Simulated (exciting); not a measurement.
# A series of single points on AlIr

System: AlIr (Pm-3m, 2 atoms in the cell).
Method: Kohn-Sham DFT of a periodic cell, PBEsol, all-electron LAPW+lo, shipped species files, no spin polarisation (exciting sodium).

The 7 runs differ only in the geometry, by an even scaling of the cell at fixed fractional positions. The structure derives from a Materials Project entry.

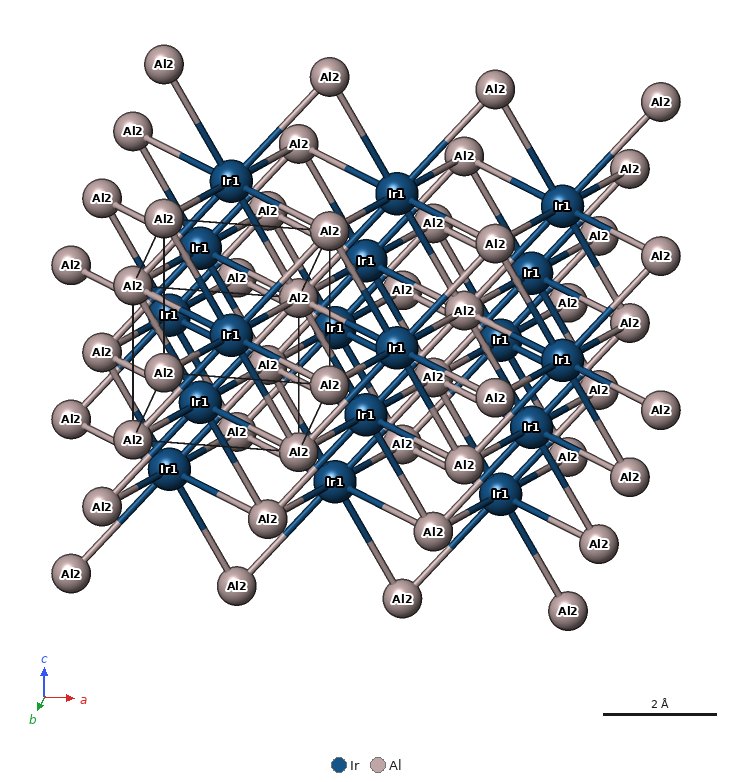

Figure 1. The structure of run 4 (ball-and-stick view of the cell of the calculation, repeated 3 × 3 × 2, seen at an oblique angle; atoms are numbered from 1 in the order of the input).

**Input of run 4**
```
<input>
  <title>AlIr</title>
  <structure speciespath="./" tshift="false">
    <crystal scale="1">
      <basevect>5.658888531670 0.000000000000 0.000000000000</basevect>
      <basevect>0.000000000000 5.658888531670 0.000000000000</basevect>
      <basevect>0.000000000000 0.000000000000 5.658888531670</basevect>
    </crystal>
    <species speciesfile="Ir.xml" rmt="2.3">
      <atom coord="0.500000000000 0.500000000000 0.500000000000"/>
    </species>
    <species speciesfile="Al.xml" rmt="2">
      <atom coord="0.000000000000 0.000000000000 0.000000000000"/>
    </species>
  </structure>
  <groundstate do="fromscratch" ngridk="9 9 9" rgkmax="7.8" gmaxvr="14" lmaxapw="10" lmaxmat="10" lmaxvr="8" xctype="GGA_PBE_SOL" stype="Fermi Dirac" swidth="0.00183747" nempty="14" ValenceRelativity="iora*" epsengy="1e-05" epspot="1e-05" maxscl="60" tforce="true" outputlevel="normal"/>
</input>
```

Command:
```bash
OMP_NUM_THREADS=1 exciting_smp
```

Lattice vectors (Å) and fractional positions of run 4:
```
   2.994555    0.000000    0.000000
   0.000000    2.994555    0.000000
   0.000000    0.000000    2.994555
Ir  0.500000  0.500000  0.500000
Al  0.000000  0.000000  0.000000
```

Run 6 has the same physical settings and fractional positions; its lattice vectors (Å) are:
```
   3.033961    0.000000    0.000000
   0.000000    3.033961    0.000000
   0.000000    0.000000    3.033961
```

**Results, with one run withheld**

```csv
run,volume per atom (Å³),"free energy per atom, from the lowest run given (meV)"
1,12.621,34.00
2,12.890,12.70
3,13.158,1.15
4,13.427,0.00
5,13.695,4.94
6,13.964,?
7,14.232,37.82
```

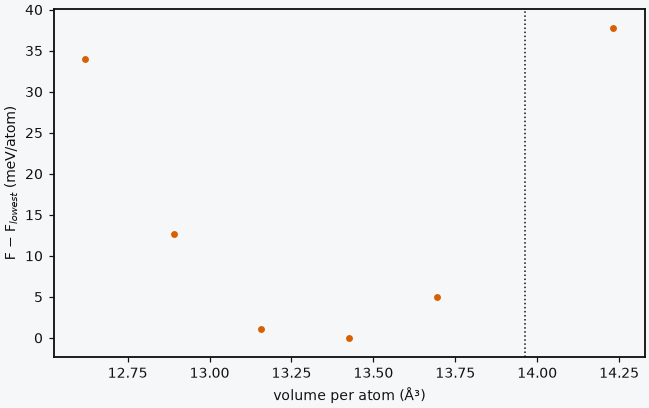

Figure 2. Free energy per atom of the runs given; the dotted line marks run 6.

What should run 6 give?

A cubic polynomial in V^(−2/3) (the Birch–Murnaghan form), fitted to the 6 runs given, misses them by at most 0.61 meV per atom. With x = V^(−2/3) − 0.17796 Å⁻², it reads F = −0.78309 + 506.13 x + 7.3117e+05 x² + 1.5625e+06 x³ (meV per atom). At run 6 it gives 18.37 meV per atom, and the run itself gives 18.15. The fit has its minimum at 13.359 Å³ per atom, where V d²F/dV² gives 245 GPa: the bulk modulus at this level, since symmetry fixes the shape and the positions.

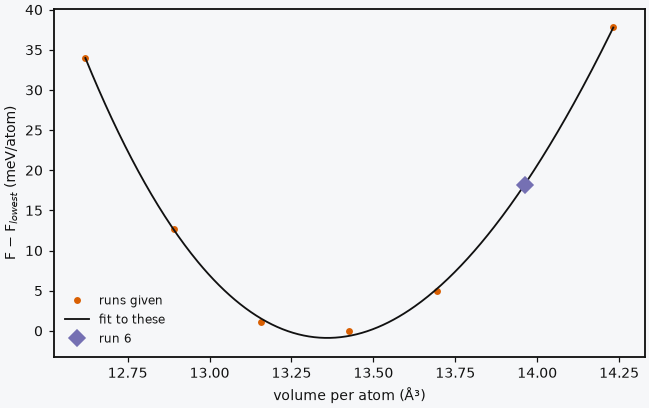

Figure 3. The fit and the withheld run.

**Some lines of the output (run 6)**
```
[...]
 Absolute change in total energy   (target) :  0.253338E-03  ( 0.100000E-04)
 Total energy                               :    -18095.51268711
 Fermi energy                               :         0.45400543
 DOS at Fermi energy (states/Ha/cell)       :        15.86211092
 Absolute change in total energy   (target) :  0.234684E-04  ( 0.100000E-04)
 Total energy                               :    -18095.51268015
 Fermi energy                               :         0.45400544
 DOS at Fermi energy (states/Ha/cell)       :        15.86210204
 Absolute change in total energy   (target) :  0.695973E-05  ( 0.100000E-04)
 Total energy                               :    -18095.51267731
 DOS at Fermi energy (states/Ha/cell)       :        15.86210132
 Absolute change in total energy   (target) :  0.284060E-05  ( 0.100000E-04)
 Total energy                               :    -18095.51267624
 DOS at Fermi energy (states/Ha/cell)       :        15.86210117
```

Notes: Spin–orbit coupling is left out, which matters for Ir.

Wall times with 2 atoms in the input: PBEsol equation of state (6 runs), 99 s to 2.1 min each; PBEsol single point, 1.8 min. They ran on one thread of Intel Xeon at 2.5 GHz (Skylake/Cascade Lake). Each time covers all that its run computed. The hosts were shared with other jobs.
